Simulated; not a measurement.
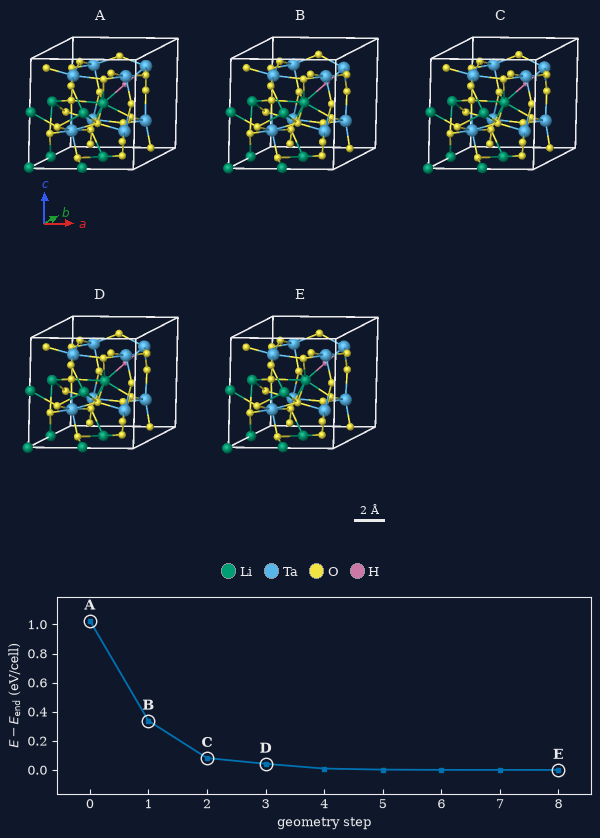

Frames of a relaxation of a defect cell of composition Li8Ta8HO24 (cell charge −1), marked on the history of the run. A ball-and-stick model of the cell of the calculation (origin shifted), seen slightly off an axis.

Case: H interstitial, charge -1, atoms relaxed at the host's cell.

Theory: DFT PBE, scalar-relativistic, plane waves, PAW. Set-up: plane-wave cutoff 420 eV; k-point mesh 2 × 2 × 2; occupations gaussian; smearing width 0.01 eV; mesh shifted by (0.5, 0.5, 0.5); no spin polarisation; atoms relaxed in a fixed cell; force threshold 0.025 eV/Å; at most 45 steps.

Describe the path.

Answer. A Li atom moves most: 0.23 Å along [1 1 1]. Largest moves by element: Li 0.23 Å, Ta 0.18 Å, O 0.14 Å, H 0.03 Å. The cell doesn't change. Among the contacts that change: H–Ta 1.941 → 1.729 Å, Li–Ta 2.922 → 3.126 Å, H–Li 2.040 → 1.848 Å, Li–O 2.217 → 2.394 Å. Among the angles between lasting bonds that change: O–Li–O 155.9° → 145.3°, Ta–O–Ta 137.2° → 129.5°, Li–O–Li 121.4° → 114.2°. The energy falls by 1.026 eV per cell of the calculation in 8 geometry steps. Largest force component: 4 eV/Å at the start, 0.0093 eV/Å at the end. From step 0 to 1: a Ta atom moves most (0.20 Å), energy −0.688 eV per cell of the calculation. From step 1 to 2: the H atom moves most (0.08 Å), energy −0.256 eV per cell of the calculation. From step 2 to 3: a Li atom moves most (0.04 Å), energy −39.6 meV per cell of the calculation. From step 3 to 8: a Li atom moves most (0.08 Å), energy −42.2 meV per cell of the calculation.

```
step  E − E(0), meV/atom  largest force component, eV/Å
   0                0.00                         3.9669
   1              -16.78                         2.5618
   2              -23.03                         0.3866
   3              -23.99                         0.3493
   4              -24.79                         0.2351
   5              -24.97                         0.0677
   6              -25.01                         0.0266
   7              -25.02                         0.0430
   8              -25.02                         0.0093
```

Limits of the set-up: the periodic images lie only 7.6 Å apart, so the values are limited by the cell's size; the cell is charged, on a uniform background, and energies carry no finite-size correction.

Timing: the PBE relaxation behind this (41 atoms in its input) needed 2.3 min of wall time on 4 threads of Intel Xeon Platinum 8259CL (Skylake/Cascade Lake), with a peak memory of 1.8 GiB. Command: `dft run input.yaml --threads 4 --pin off --max-ram 10240MiB --backend cpu --events-out ev --progress --plain --runs-dir out`. The machine was shared, and the program was a development build.
